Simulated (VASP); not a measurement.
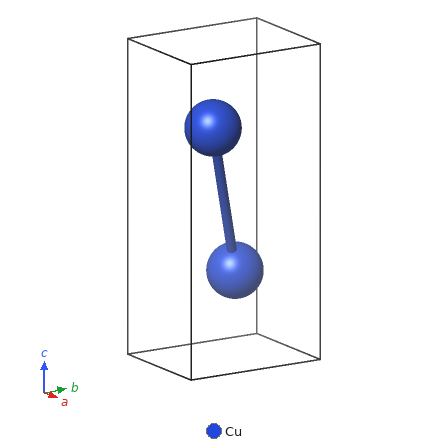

System: Cu, space group P6_3/mmc (No. 194). The picture shows the conventional cell.

Input of the run:
```
SYSTEM = Cu
PREC = Accurate ; ENCUT = 520
EDIFF = 1E-7 ; ISMEAR = -1
SIGMA = 0.05 ; LREAL = .FALSE.
LASPH = .TRUE. ; NELM = 100
ALGO = Normal ; ISIF = 2
LWAVE = .FALSE. ; LCHARG = .TRUE.
GGA = PS ; LELF = .TRUE.
LVHAR = .TRUE. ; NBANDS = 18
```

Command:
```bash
cat potpaw_PBE.64/Cu/POTCAR > POTCAR
mpirun -np 1 vasp_std > vasp.out
```

Calculation (VASP 6.6.1): plane-wave DFT, no spin polarisation; energies at scaled volumes of the given cell, shape and fractions fixed, counted from the fit's minimum, third-order Birch-Murnaghan fit. Level: PBEsol.

k mesh 12×12×7; occupations Fermi–Dirac; smearing width 0.05 eV; potentials VASP PAW PBE potentials, recommended; wave cutoff 520 eV.

Describe the result: the energy and pressure against volume. The volume takes the values 10.75, 10.98, 11.21, 11.44, 11.66, 11.89, 12.12 Å³/atom.

A third-order Birch–Murnaghan fit gives V0 = 11.39 Å³/atom, B0 = 162 GPa and B′ = 5.0. The energy is 20.71 meV/atom at volume 10.75 Å³/atom and 20.86 meV/atom at 12.12 Å³/atom; the lowest computed point is at volume 11.44 Å³/atom (0.07 meV/atom), in a single well. The pressure falls from 10.80 GPa at volume 10.75 Å³/atom to −8.72 GPa at 12.12 Å³/atom, and changes sign near 11.39 Å³/atom.

```csv
volume (Å³/atom),energy (meV/atom),pressure (GPa)
10.75,20.71,10.80
10.98,8.25,6.50
11.21,1.60,2.68
11.44,0.07,-0.70
11.66,3.12,-3.70
11.89,10.20,-6.36
12.12,20.86,-8.72
```

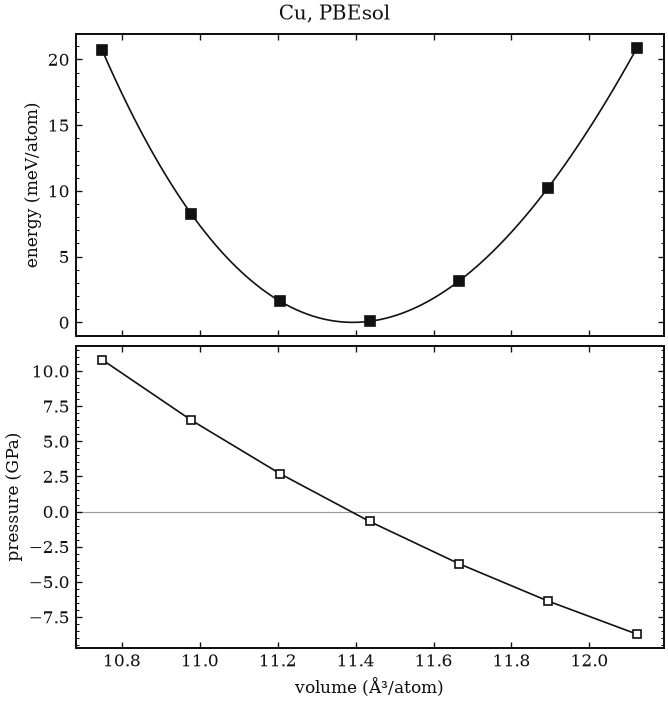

Caveats: the atomic fractions, and in a volume scan the shape, are frozen while scaling, which makes layered, chain and framework solids too stiff.

Wall time of the runs with 2 atoms in the input: PBEsol equation of state (7 runs), 18 s to 2.2 min each; PBEsol single point, 20 s. They ran on one MPI rank of Intel Xeon Platinum 8375C (Ice Lake). Each time covers all that its run computed. The hosts were shared with other jobs.
